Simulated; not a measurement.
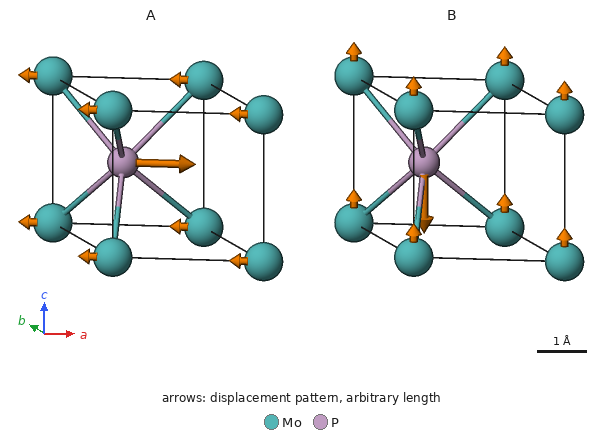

Modes of crystalline MoP relaxed at 12 GPa, space group P-6m2 (No. 187), at the zone centre (one member of each degenerate set). Displacements are drawn as orange arrows; their common scale and sign are arbitrary. A ball-and-stick model of the cell of the calculation, seen slightly off an axis.

Theory: DFT LDA, scalar-relativistic, plane waves, PAW.

The frequencies depend somewhat on the k-mesh and the smearing.

Question: Give the symmetry species and the selection rules of each.

Answer: A is E′, infrared- and Raman-active by symmetry (440 cm⁻¹). B is A₂″, infrared-active by symmetry (448 cm⁻¹). In a metal the free carriers screen the infrared response.

Time and hardware: the LDA phonon run behind this took 33 s of wall time on one thread of AMD EPYC 9R45 (Zen 5), with a peak memory of 1.1 GiB. The host was shared, and the program was a development build.
